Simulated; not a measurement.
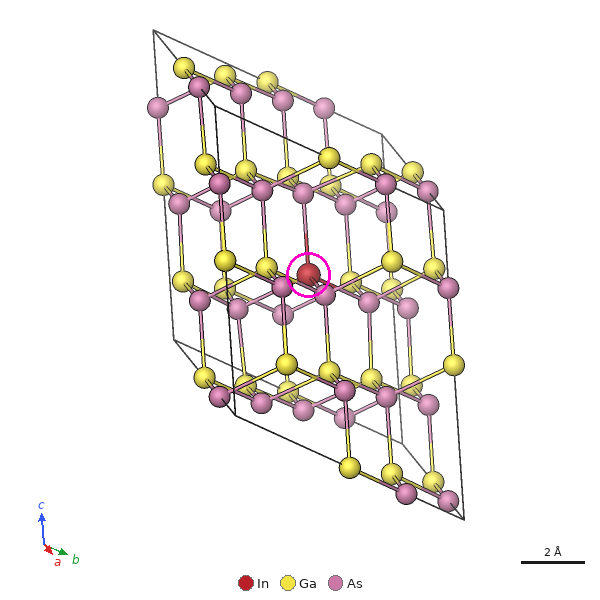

A ball-and-stick rendering, viewed slightly off an axis. Lines trace the edges of the supercell. The host is GaAs, in a cell of 32 sites, and the cell is neutral. A ring marks the defect's site.

**What imperfection does the supercell contain?**

Indium on a gallium site (a substitutional impurity). It is bonded to four As in a tetrahedral arrangement at about 2.6 Å.

The atoms were relaxed in the host's cell with DFT PBE, scalar-relativistic, plane waves, PAW.

Timing: the PBE relaxation behind this (32 atoms in its input) took 83 s of wall time on 8 threads of Arm Neoverse V1, with a peak memory of 3.6 GiB. The machine was shared, so the time is rough. The program was a development build.
